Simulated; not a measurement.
## Run report: SiO₂, band-structure calculation (part 1 of 2)

The run: band-structure calculation of SiO₂ (24 atoms in the cell). Method and program: DFT r2SCAN, scalar-relativistic, plane waves, PAW, no spin polarisation.

The structure derives from an entry of the Crystallography Open Database. Figures and captions count atoms from 1; the log counts them from 0 in places.

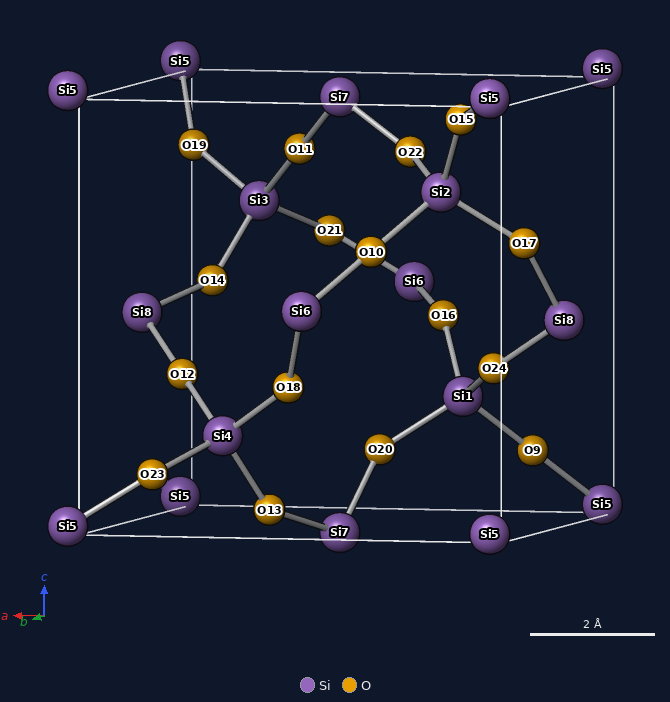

Fig. 1: The input geometry (ball-and-stick view of the cell of the calculation, seen at an oblique angle; atoms are numbered from 1 in the order of the input). An atom can appear more than once, as a periodic image.

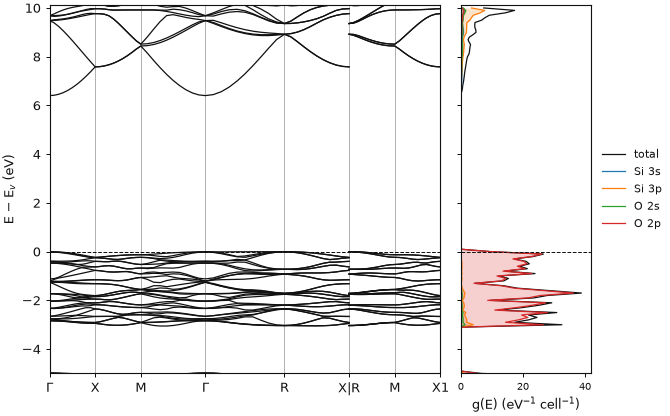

Fig. 2: Band structure along Γ–X–M–Γ–R–X|R–M–X1 and density of states (projected on Löwdin-orthogonalised atomic shells), with energies from the valence-band top. There is a gap of 6.40 eV on this path, direct, at Γ.

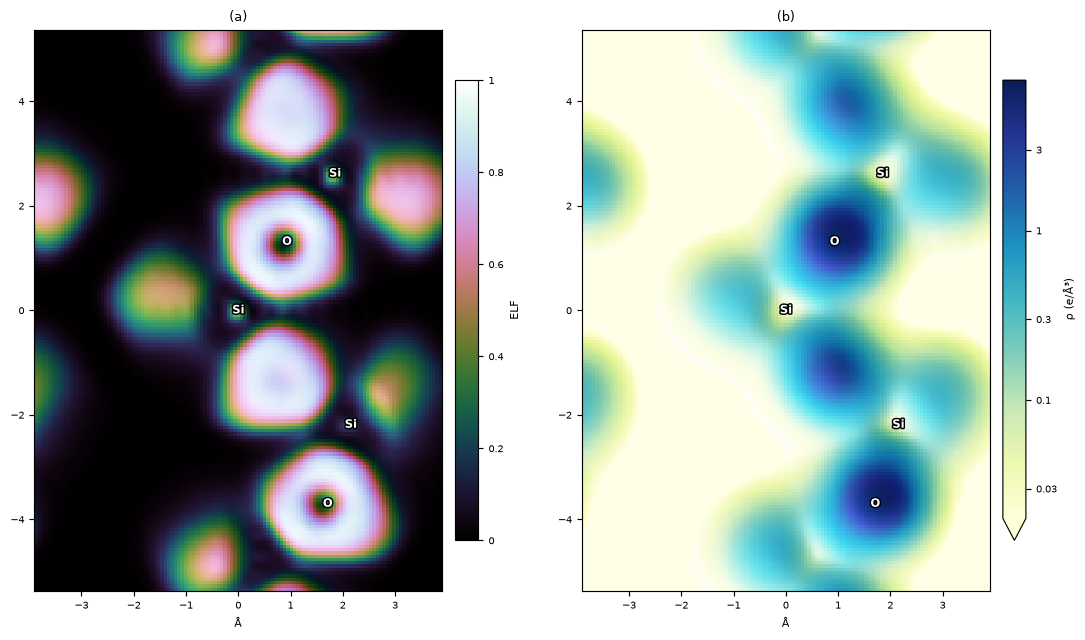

Fig. 3: (a) ELF; (b) valence pseudo-density on the (110) plane of the conventional cell. Atoms in the plane: Si and O. Si–O (1.60 Å): the density is about 1.3 e/Å³ at the midpoint; the ELF peaks at about 0.85 between the atoms, which marks a shared but strongly polarised pair. The density dies away to nearly zero in the voids. In a PAW calculation such maps are meaningful between the atoms, not at the nuclei.

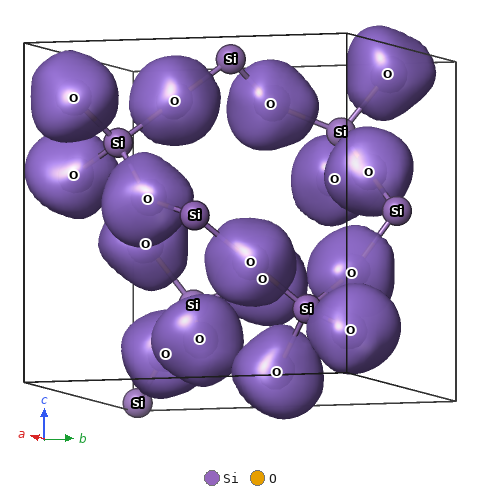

Fig. 4: Isosurface of the ELF at 0.7 (purple), seen at an oblique angle. Core shells and regions of very low density are left out. Sticks mark near contacts. The outline is the cell set on symmetry axes. Along the contacts the grid gives the following. Si–O (1.60 Å): the ELF peaks at about 0.85 between the atoms (a polar covalent bond).

The input and output of the run follow.

## The input
```yaml
crystal:
  lattice:
    - [7.0979374812, 0.0, 0.0]
    - [0.0, 7.0979374812, 0.0]
    - [0.0, 0.0, 7.0979374812]
  atoms:
    - { symbol: Si, position: [0.2819939628, 0.2819939628, 0.2819939628] }
    - { symbol: Si, position: [0.2180060372, 0.7180060372, 0.7819939628] }
    - { symbol: Si, position: [0.7819939628, 0.2180060372, 0.7180060372] }
    - { symbol: Si, position: [0.7180060372, 0.7819939628, 0.2180060372] }
    - { symbol: Si, position: [1.0212741033, 1.0212741033, 1.0212741033] }
    - { symbol: Si, position: [0.4787258967, -0.0212741033, 0.5212741033] }
    - { symbol: Si, position: [0.5212741033, 0.4787258967, -0.0212741033] }
    - { symbol: Si, position: [-0.0212741033, 0.5212741033, 0.4787258967] }
    - { symbol: O, position: [0.151500595, 0.151500595, 0.151500595] }
    - { symbol: O, position: [0.348499405, 0.848499405, 0.651500595] }
    - { symbol: O, position: [0.651500595, 0.348499405, 0.848499405] }
    - { symbol: O, position: [0.848499405, 0.651500595, 0.348499405] }
    - { symbol: O, position: [0.6392487434, 0.6624795215, 0.0417028029] }
    - { symbol: O, position: [0.8607512566, 0.3375204785, 0.5417028029] }
    - { symbol: O, position: [0.1392487434, 0.8375204785, 0.9582971971] }
    - { symbol: O, position: [0.3607512566, 0.1624795215, 0.4582971971] }
    - { symbol: O, position: [0.0417028029, 0.6392487434, 0.6624795215] }
    - { symbol: O, position: [0.5417028029, 0.8607512566, 0.3375204785] }
    - { symbol: O, position: [0.9582971971, 0.1392487434, 0.8375204785] }
    - { symbol: O, position: [0.4582971971, 0.3607512566, 0.1624795215] }
    - { symbol: O, position: [0.6624795215, 0.0417028029, 0.6392487434] }
    - { symbol: O, position: [0.3375204785, 0.5417028029, 0.8607512566] }
    - { symbol: O, position: [0.8375204785, 0.9582971971, 0.1392487434] }
    - { symbol: O, position: [0.1624795215, 0.4582971971, 0.3607512566] }
basis:
  ecutwfc: 500
kpoints:
  mp_grid: { grid: [4, 4, 4] }
  band_path:
    path:
      - [[0.0, 0.0, 0.0], [0.0, 0.5, 0.0], [0.5, 0.5, 0.0], [0.0, 0.0, 0.0], [0.5, 0.5, 0.5], [0.0, 0.5, 0.0]]
      - [[0.5, 0.5, 0.5], [0.5, 0.5, 0.0], [0.5, 0.0, 0.0]]
    npoints: 10
hamiltonian:
  xc: r2scan
scf:
  occupations: { method: gaussian, width: 0.02 }
  n_extra_bands: 60
output:
  forces: true
  stress: true
  eigenvalues: true
  populations: true
  dos: { projected: true, de: 0.02, nscf_kmesh: { grid: [6, 6, 6] } }
  bader: false
  write_density: true
  write_potential: true
  elf: true
  volumetric_format: npy
```

Launched with:
```bash
dft run input.yaml --threads 4 --pin off --max-ram 10240MiB --backend cpu --events-out ev --progress --plain --runs-dir out
```

## Log
```
scf.n_extra_bands = 60 over 64 filled bands (N_el = 128.0): the run solves 124 bands
Engine: dft, x86_64-unknown-linux-gnu
Pseudopotentials: kind: paw
Pseudopotential: Si, paw, valence charge 4, recommended cutoff 500 eV (meta_gga), Si.paw
Pseudopotential: O, paw, valence charge 6, recommended cutoff 500 eV (meta_gga), O.paw
Functional definition: r2SCAN
  parameter k0 = 0.174
  parameter k1 = 0.065
  parameter a1 = 4.9479
  exchange = r2scan_x(k0 = k0, k1 = k1, a1 = a1)
  correlation = r2scan_c
Crystal: 24 atoms, lattice volume = 357.599 Å³
Basis set: ecut = 500 eV, 9045 PW (Γ), exchange–correlation on 216×216×216 points (64 copies of the dense FFT grid, shifted against one another)
Bands: 124, of which v1, the nominal top of the filled ones, is band 64 counted from 1 (63 counted from 0)
Symmetry: 12 space group operations
Space group: P213 (ITA 198), of the structure as read, at distance tolerance 7.1e-5 Å
k-points: 11 of 64 (time reversal used)
Non-local potential: Si, projectors of the file, l = 0: 2, l = 1: 2, l = 2: 2
Non-local potential: O, projectors of the file, l = 0: 2, l = 1: 2, l = 2: 1
PAW form: soft (Blöchl's): semilocal exchange-correlation on the pseudo side does not see the compensation charge
PAW frozen core: Si, regenerated for the run's functional (the file was generated under x = pbe(κ = 0.804, μ = 0.2195149727645171), c = pbe(β = 0.06672455060314922))
PAW frozen core: O, regenerated for the run's functional (the file was generated under x = pbe(κ = 0.804, μ = 0.2195149727645171), c = pbe(β = 0.06672455060314922))
PAW one-centre angular grid: Si, 302 points (default); XC on 160 Gauss nodes
PAW one-centre angular grid: O, 302 points (default); XC on 160 Gauss nodes
Initial density: superposition of atomic densities (neutral atoms: chi_scale 0, normalization atom), corrected by the library's trained network
Initial wavefunctions: pseudopotential atomic-orbital guess
Functional: x = r2scan, c = r2scan; τ floored in thin density (d = 2e-4 eV/Å³)
SCF iter   1: F=—  HF=-14239.832507 eV  |F-HF|=—  |Δ(HF+E_count)|=         —  Δρ=6.83e-3  dr2=1.66e-1  dr2_τ=2.13e0  ethr=1.77e-3  ⟨swp⟩=6.0  Hψ=6676  notcnv=0  defer=355
preconditioner: auto → Resta (q_TF=auto, 2.299 Å⁻¹)  ε∞=2.1  [insulator: Δε(μ)=6.457 eV  Ē_g=20.871 eV  σ=0.020 eV  W_gap=1.00  n_scr=80 (ndim 8)  ℏωp=22.2 eV  f_vac=0.250  D(μ)=0.00/eV (n_scr^D=0)  ε∞_Penn≈2.1]
SCF iter   2: F=—  HF=-14240.507035 eV  |F-HF|=—  |Δ(HF+E_count)|=   6.75e-1  Δρ=4.33e-3  dr2=3.90e-2  dr2_τ=4.22e-3  ethr=1.29e-4  ⟨swp⟩=3.0  Hψ=2399  notcnv=0  defer=599
SCF iter   3: F=—  HF=-14240.503540 eV  |F-HF|=—  |Δ(HF+E_count)|=   3.49e-3  Δρ=8.24e-4  dr2=2.11e-3  dr2_τ=4.43e-4  ethr=3.05e-5  ⟨swp⟩=2.0  Hψ=1354  notcnv=0  defer=599
SCF iter   4: F=—  HF=-14240.503442 eV  |F-HF|=—  |Δ(HF+E_count)|=   9.88e-5  Δρ=2.05e-4  dr2=8.16e-5  dr2_τ=1.16e-5  ethr=1.65e-6  ⟨swp⟩=2.2  Hψ=1412  notcnv=0  defer=599
SCF iter   5: F=—  HF=-14240.503878 eV  |F-HF|=—  |Δ(HF+E_count)|=   4.36e-4  Δρ=7.00e-5  dr2=1.04e-5  dr2_τ=1.95e-6  ethr=6.37e-8  ⟨swp⟩=2.0  Hψ=1469  notcnv=0  defer=599
SCF iter   6: F=—  HF=-14240.503881 eV  |F-HF|=—  |Δ(HF+E_count)|=   3.43e-6  Δρ=2.69e-5  dr2=2.45e-6  dr2_τ=7.73e-8  ethr=8.11e-9  ⟨swp⟩=2.0  Hψ=1393  notcnv=0  defer=599
SCF iter   7: F=-14240.503882 eV  HF=-14240.503882 eV  |F-HF|=5.60e-8  |Δ(HF+E_count)|=   3.63e-7  Δρ=3.11e-6  dr2=4.03e-8  dr2_τ=2.28e-9  ethr=7.81e-11  ⟨swp⟩=18.4  Hψ=13359  notcnv=0
SCF 1 converged in 7 iterations: F = -14240.503882 eV  dr2 = 4.03e-8
  greatest PAW one-centre occupation: 0.869 electrons in one spin orbital (limit 2), on the O atom at site 20 (counted from 0), in its partial waves of l = 0
NSCF: frozen V_eff on 72 k-points
NSCF: frozen V_eff on 24 k-points
SCF converged after 7 iterations
Free energy (F): -14240.503882 eV
Harris-Foulkes:  -14240.503882 eV  (|F-HF|=5.60e-8)
Internal energy: -14240.503882 eV  (E = F + TS)
E sigma→0 (E₀):  -14240.503882 eV
Fermi energy:    3.705191 eV
--- Per-component energies (eV) ---
  E_band       = -842.714344
  E_kinetic    = 3242.039326
  E_local      = -9357.071856  (includes V_loc(G=0)·N_el)
  E_nonlocal   = 944.034435
  E_hartree    = 3475.067236
  E_xc         = -1599.819787
  E_vxc        = -2118.327209  (∫ρ·V_xc dr)
  E_paw        = -6735.990878  (= ΣΔE_a)
  E_vpaw       = -637.447351  (= ΣTr[D̂ρ^β])
  E_aug_tail   = 0.016881  (compensation charges beyond the density's cutoff)
  E_vtau       = 133.902225  (kinetic-family band-sum trace: ∫τ·v_τ [+ j·A + Jᵃ·Aᵃ] dr)
  E_ewald      = -4207.656721
  E_core_change = -1.122519  (= ΣΔE_core)
  E_smearing   = -0.000000  (= −TS)
  E_closure    = 0.000000  (closes the sum)
  Σ components = -14240.503882   (vs F -14240.503882, Δ=0.00e0)
```

Cost: the r2SCAN single point behind this (24 atoms in its input) needed 2.3 min (wall time) on 4 threads of Intel Xeon Platinum 8259CL (Skylake/Cascade Lake), with a peak memory of 3.4 GiB. The host was shared with other jobs. The program was a development build.
